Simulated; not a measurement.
WN₂: single-point calculation

The run: single-point calculation of WN₂ (6 atoms in the cell). Method and program: DFT, PBE, plane waves, PAW.

The structure derives from a Materials Project entry.

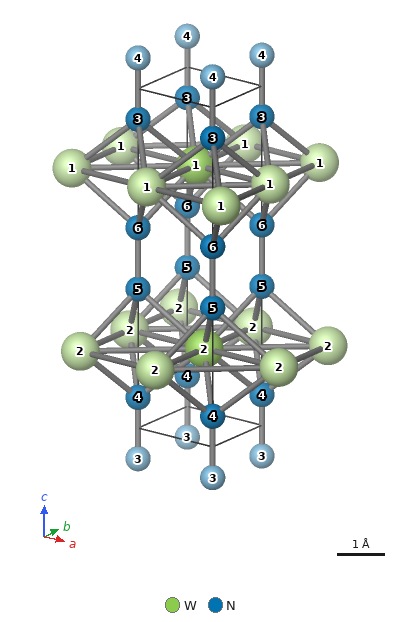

Fig. 1: The input geometry (ball-and-stick view of the cell of the calculation, seen slightly off an axis; neighbours outside the cell are drawn fainter; atoms are numbered from 1 in the order of the input). Near neighbours in the crystal (not all of them lie inside the picture): W has 6 N at 1.96 Å and 6 W at 2.70 Å; N has 1 N at 1.35 Å and 3 W at 1.96 Å.

### Input file
```yaml
crystal:
  lattice:
    - [2.6965221882, 0.0, 0.0]
    - [-1.3482610941, 2.3352567168, 0.0]
    - [0.0, 0.0, 7.4746353884]
  atoms:
    - { symbol: W, position: [0.3333333333, 0.6666666667, 0.75] }
    - { symbol: W, position: [0.6666666667, 0.3333333333, 0.25] }
    - { symbol: "N", position: [0.0, 0.0, 0.9096526723] }
    - { symbol: "N", position: [0.0, 0.0, 0.0903473277] }
    - { symbol: "N", position: [0.0, 0.0, 0.4096526723] }
    - { symbol: "N", position: [0.0, 0.0, 0.5903473277] }
basis:
  ecutwfc: 420
kpoints:
  mp_grid: { grid: [12, 12, 4] }
hamiltonian:
  xc: pbe
scf:
  occupations: { method: gaussian, width: 0.05 }
  max_iter: "yes please"
output:
  forces: true
  eigenvalues: true
  stress: true
```

Command:
```bash
dft run input.yaml --threads 2 --pin off --max-ram 5120MiB --backend cpu --events-out ev --progress --plain --runs-dir out
```

### Log
```
Error: YAML parse error: error: line 21 column 13: invalid u64
  --> <input>:21:13
   |
19 | scf:
20 |   occupations: { method: gaussian, width: 0.05 }
21 |   max_iter: "yes please"
   |             ^ invalid u64
22 | output:
23 |   forces: true
   |
```

### Outcome

```csv
quantity,value
outcome,refused by the program
space group (tolerance 0.01 Å),P6₃/mmc (194)
hardware,"2 threads of Intel Xeon @ 2.50GHz (Skylake/Cascade Lake), 64 GiB of memory available, shared host"
```

A setting was made wrong on purpose: a value of the wrong type. The program refused the input: “YAML parse error: error: line 21 column 13: invalid u64 --> <input>:21:13 | 19 | scf: 20 | occupations: { method: gaussian, width: 0.05 } 21 | max_iter: "yes please" | ^ invalid u64 22 | output: 23 | forces: true |”

Run time: the run behind this (6 atoms in its input) lasted 0.04 s of wall time on 2 threads of Intel Xeon Platinum 8259CL (Skylake/Cascade Lake). The machine was shared with other jobs. The program was a development build.
